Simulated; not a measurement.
CrW7S16 (cell with a defect)

```
CELL_PARAMETERS angstrom
-6.30824 0.00000 0.00000
3.15412 -5.46309 0.00000
0.00000 0.00000 12.14524
ATOMIC_POSITIONS crystal
Cr 0.33335 0.16559 0.74986
W 0.33323 0.66553 0.74986
W 0.83341 0.16571 0.74986
W 0.83340 0.66553 0.74986
W 0.16693 0.33165 0.24986
W 0.16694 0.83171 0.24986
W 0.66686 0.33164 0.24986
W 0.66691 0.83166 0.24986
S 0.33358 0.16500 0.12022
S 0.33341 0.66491 0.12008
S 0.83366 0.16516 0.12009
S 0.83366 0.66491 0.12009
S 0.17200 0.32693 0.62415
S 0.17200 0.84289 0.62414
S 0.65604 0.32694 0.62414
S 0.66668 0.83226 0.62023
S 0.33358 0.16500 0.37950
S 0.33341 0.66491 0.37963
S 0.83366 0.16516 0.37963
S 0.83366 0.66491 0.37963
S 0.17200 0.32694 0.87558
S 0.17200 0.84290 0.87558
S 0.65604 0.32694 0.87558
S 0.66668 0.83226 0.87950
```

The program warned that a starting moment wasn't kept; spin-polarised, but the moments vanished.

These are results of DFT PBE+D3(BJ), scalar-relativistic, plane waves, PAW, not measurements.

**What will maps of the valence pseudo-density and electron localisation function show?**

Cr–S (2.33 Å): ρ is about 0.56 e/Å³ halfway; the ELF peaks at about 0.85 in the valence shell of S, 0.8 Å from its nucleus, and is about 0.55 at the midpoint.
W–S (2.41 Å): ρ at the midpoint is about 0.63 e/Å³; the ELF peaks at about 0.85 in the valence shell of S, 0.8 Å from its nucleus, and is about 0.50 at the midpoint.

**Does the calculation give a band gap?**

It is gapped, with a Kohn–Sham gap of 0.70 eV at the computed k-points (the band edges may lie off the mesh, which would make the gap smaller).

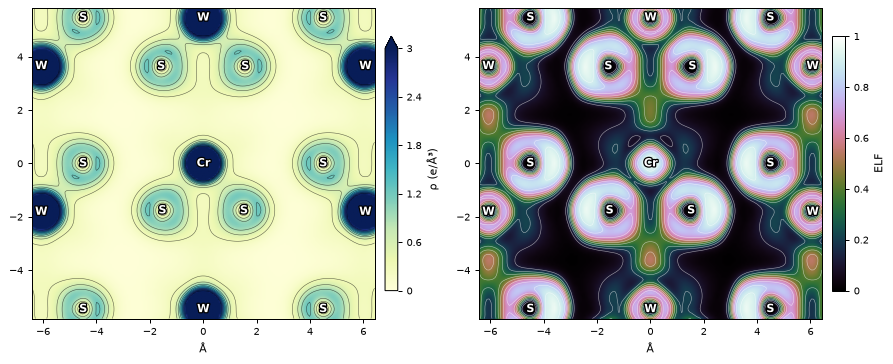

Computed valence pseudo-density and electron localisation function on the (110) plane of the calculation cell, in this order. 

Core electrons are frozen (PAW), and the valence fields are smoothed inside the atomic spheres.

The PBE+D3(BJ) relaxation behind this (24 atoms in its input) took 7.5 min of wall time on 4 threads of AMD EPYC 7R43 (Zen 3), with a peak memory of 1.8 GiB. The command was `dft run input.yaml --threads 4 --pin off --max-ram 10240MiB --backend cpu --events-out ev --progress --plain --runs-dir out`. The host was shared, and the program was a development build.
